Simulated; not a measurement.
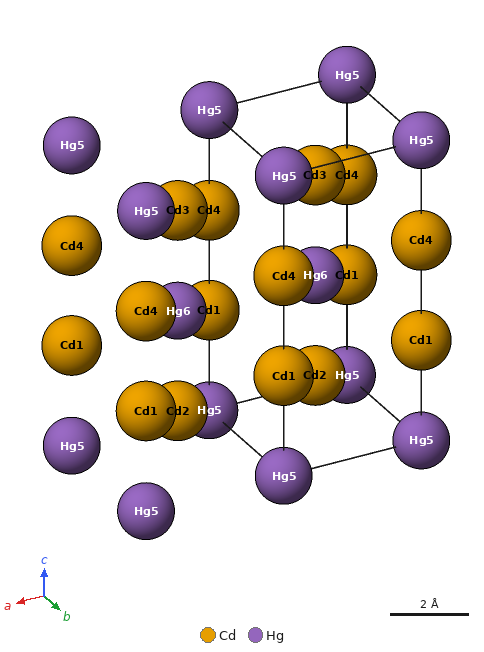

This is solid Cd2Hg (set up in I4/mmm). A spheres-only model of the cell of the calculation, repeated 2 × 1 × 1 with one cell outlined, seen from a free direction.

Theory: DFT PBE, scalar-relativistic, plane waves, PAW. (plane-wave cutoff 420 eV; k-point mesh 10 × 10 × 4; occupations gaussian; smearing width 0.1 eV; no spin polarisation)

Change: Equal strain along all axes, +4.5 %, is applied. The cell is then held and the atoms relaxed.

Input file:
```yaml
crystal:
  lattice:
    - [4.2169058865, 0.0, 0.0]
    - [0.0, 4.2169058865, 0.0]
    - [0.0, 0.0, 9.2029179856]
  atoms:
    - { symbol: Cd, position: [0.0, 0.0, 0.3334855236] }
    - { symbol: Cd, position: [0.5, 0.5, 0.1665144764] }
    - { symbol: Cd, position: [0.5, 0.5, 0.8334855236] }
    - { symbol: Cd, position: [0.0, 0.0, 0.6665144764] }
    - { symbol: Hg, position: [0.0, 0.0, 0.0] }
    - { symbol: Hg, position: [0.5, 0.5, 0.5] }
basis:
  ecutwfc: 420
kpoints:
  mp_grid: { grid: [10, 10, 4] }
hamiltonian:
  xc: pbe
scf:
  occupations: { method: gaussian, width: 0.1 }
output:
  forces: true
  stress: true
  eigenvalues: true
relax:
  adjacent_minimum: "off"
  f_tol: 0.008
  max_steps: 40
```

Q: What does the calculation give for the changed structure?

A: The energy rises by 41.9 meV per atom. Pressure: 0.0 GPa before, −3.2 GPa after. The principal stresses (compression positive) are −3.7 GPa along c and −2.9 GPa across it. Both are metals. Cell: a = b 4.035 → 4.217 Å (+4.5 %), c 8.807 → 9.203 Å (+4.5 %). Volume +14.1 %. The atoms keep their places relative to the cell (all moves are under 0.005 Å). Some distances before and after: Cd–Hg 3.207 → 3.353 Å, Cd–Cd 3.212 → 3.354 Å, Cd–Cd 2.929 → 3.065 Å, Cd–Hg 2.939 → 3.069 Å. The space group stays I4/mmm (No. 139).

The changed structure in the same view:

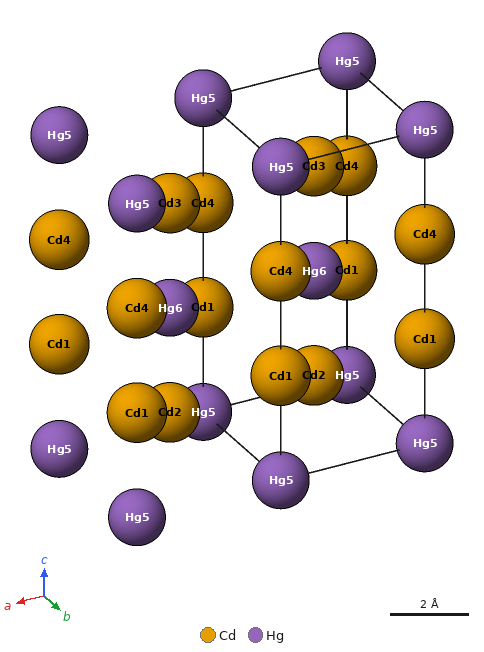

Wall-clock times with 6 atoms in the input, where recorded: PBE single point, 23 s; PBE relaxation, 40 s. They ran on one thread (processor not recorded). This isn't a like-for-like benchmark. The program was a development build.
